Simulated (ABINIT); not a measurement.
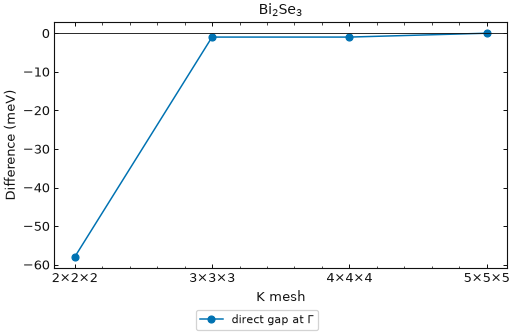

Gaps of Bi2Se3, space group P1 (No. 1), 5 atoms in the cell, atoms moved at random, drawn with an rms of 0.05 Å (a = 9.84 Å, b = 9.84 Å, c = 9.84 Å, α = 24.30°, β = 24.30°, γ = 24.30°) as the k mesh is raised, all else fixed. The plot shows differences from the last run. Method: PBEsol, JTH PAW PBE v2.0, no spin polarisation, no spin-orbit coupling, 599 eV cutoff (ABINIT 10.8.3 (patched build)).

Which k mesh is enough for 10 meV?

Answer. The direct gap at Γ starts −58 meV from the last run and stays within 10 meV of it from 3×3×3 on.

| k mesh | direct gap at Γ (eV) |
| --- | --- |
| 2×2×2 | 0.215 |
| 3×3×3 | 0.272 |
| 4×4×4 | 0.272 |
| 5×5×5 | 0.273 |

The PAW data sets were made with another functional. Spin-orbit coupling is left out, which matters for Bi and Se. With spin-orbit coupling the bands at Γ invert, which makes this a topological insulator.

Timing: 4 timed runs behind this (PBEsol single point; inputs of 5 atoms) took 3.1 to 28 min of wall time each, on one thread of Arm Neoverse V1. Launch command: `abinit run.abi > log 2>&1`. The hosts were shared with other jobs.
